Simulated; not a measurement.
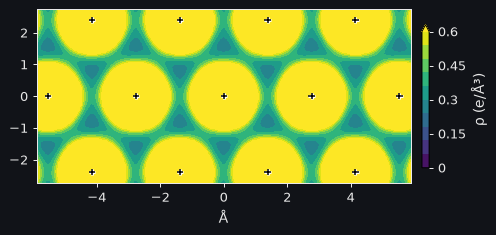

The valence electron density on a plane through atoms (crosses mark nuclei in the plane).

These are results of DFT PBE, scalar-relativistic, plane waves, PAW, not measurements.

Candidates:
A. CdSe, a = 4.38 Å, b = 4.38 Å, c = 7.15 Å, α = 90.00°, β = 90.00°, γ = 120.00°. Space group P6₃mc; a structure from a database of computed crystals, not necessarily the ambient phase.
B. Pt, a = 5.54 Å, b = 5.54 Å, c = 5.54 Å, α = 60.00°, β = 60.00°, γ = 60.00°. Space group Fm-3m; computed pressure about 12 GPa in this cell.
C. Zr12S12Br (slab), a = 7.39 Å, b = 7.39 Å, c = 24.23 Å, α = 90.00°, β = 90.00°, γ = 90.00°. Relaxed with some atoms held in place (force components of up to 1.9 eV/Å remain on those); computed without spin polarisation.

Which candidate gave the map?

Answer. Candidate B: Pt on the (100) plane of the calculation cell, which holds Pt. Pt–Pt (2.77 Å): ρ at the midpoint is about 0.38 e/Å³.

Timing: 3 timed runs behind this (inputs of 4 to 25 atoms) took 16 s to 5.4 min of wall time each, on 2 to 4 threads of Arm Neoverse V1 or Arm Neoverse V2. The hosts were shared with other jobs. The program was a development build.
